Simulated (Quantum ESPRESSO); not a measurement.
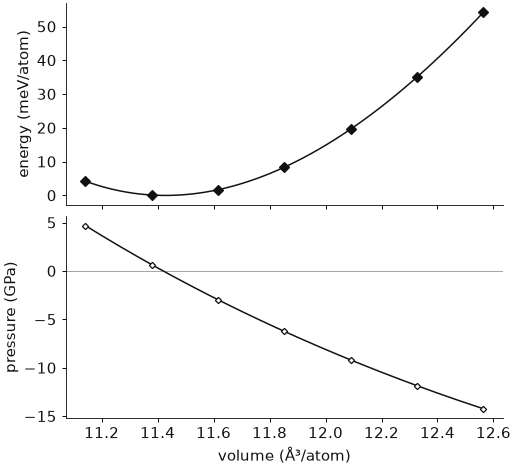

The figure shows the energy and pressure against volume for Al₂O₃, space group C2/c (No. 15).

Cell as given: a = 5.281 Å, b = 5.281 Å, c = 5.146 Å, α = 110.92°, β = 110.92°, γ = 65.83°; 10 atoms.

How it was computed, with Quantum ESPRESSO 7.5: plane-wave DFT, no spin polarisation; energies at scaled volumes of the given cell, shape and fractions fixed, counted from the fit's minimum, third-order Birch-Murnaghan fit. Level: LDA.

```csv
setting,value
k mesh,6×6×6
occupations,Fermi–Dirac
smearing width,0.05 eV
potentials,GBRV 1.5 LDA
wave cutoff,612.3 eV
density cutoff,4898 eV
```

### How stiff is the solid, and where is its volume at rest?

A third-order Birch–Murnaghan fit gives V0 = 11.43 Å³/atom, B0 = 181 GPa and B′ = 4.1.

### How does the pressure vary with volume?

It falls from 4.69 GPa at volume 11.14 Å³/atom to −14.23 GPa at 12.56 Å³/atom, and changes sign near 11.42 Å³/atom.

Caveats: the atomic fractions, and in a volume scan the shape, are frozen while scaling, which makes layered, chain and framework solids too stiff.

Timing: the LDA equation of state behind this (10 atoms in its input) needed 12 min on 2 MPI ranks of Arm Neoverse V2. Launch command: `OMP_NUM_THREADS=1 mpirun -n 2 pw.x -nk 2 -in pw.in > pw.out`. The host was shared, so the time is rough.
